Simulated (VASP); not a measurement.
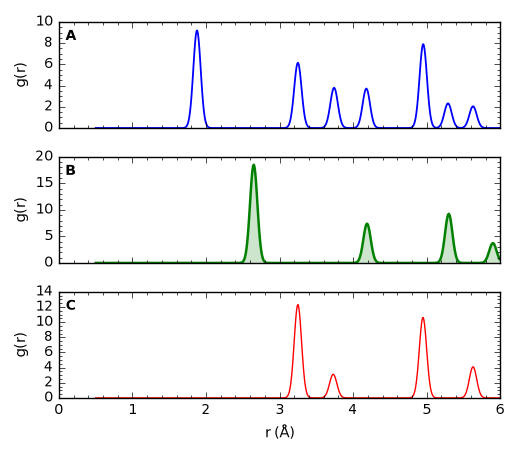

Partial pair correlation functions g(r) computed from the static structure of YbB2, each distance broadened by a Gaussian of σ = 0.05 Å. It is based on an entry of the Crystallography Open Database, as set up for an electronic-structure calculation.

Space group P6/mmm (No. 191). a = 3.250 Å, b = 3.250 Å, c = 3.732 Å, α = 90.00°, β = 90.00°, γ = 120.00°
| atom | site | symmetry | x | y | z |
| --- | --- | --- | --- | --- | --- |
| Yb | 1a | 6/mmm | 0.0000 | 0.0000 | 0.0000 |
| B | 2d | -6m2 | 0.6667 | 0.3333 | 0.5000 |

Q: Which pair of elements belongs to which panel?

A: panel A is B–B (first distance 1.88 Å); panel B is Yb–B (first distance 2.65 Å); panel C is Yb–Yb (first distance 3.25 Å).

Q: Tabulate the first and second shells, merging distances less than 0.12 Å apart and averaging over sites.

A:
```json
{"pair": "B–B", "first shell (Å)": "1.88", "neighbours in it": "3 B per B", "second shell (Å)": "3.25", "neighbours in the second": "6"}
{"pair": "Yb–B", "first shell (Å)": "2.65", "neighbours in it": "12 B per Yb", "second shell (Å)": "4.19", "neighbours in the second": "12"}
{"pair": "Yb–Yb", "first shell (Å)": "3.25", "neighbours in it": "6 Yb per Yb", "second shell (Å)": "3.73", "neighbours in the second": "2"}
```

The PBE single point behind this (3 atoms in its input) took 7.2 min on one MPI rank of Intel Xeon Platinum 8375C (Ice Lake). Command: `mpirun -np 1 vasp_std > vasp.out`. The host was shared with other jobs, which can slow a run.
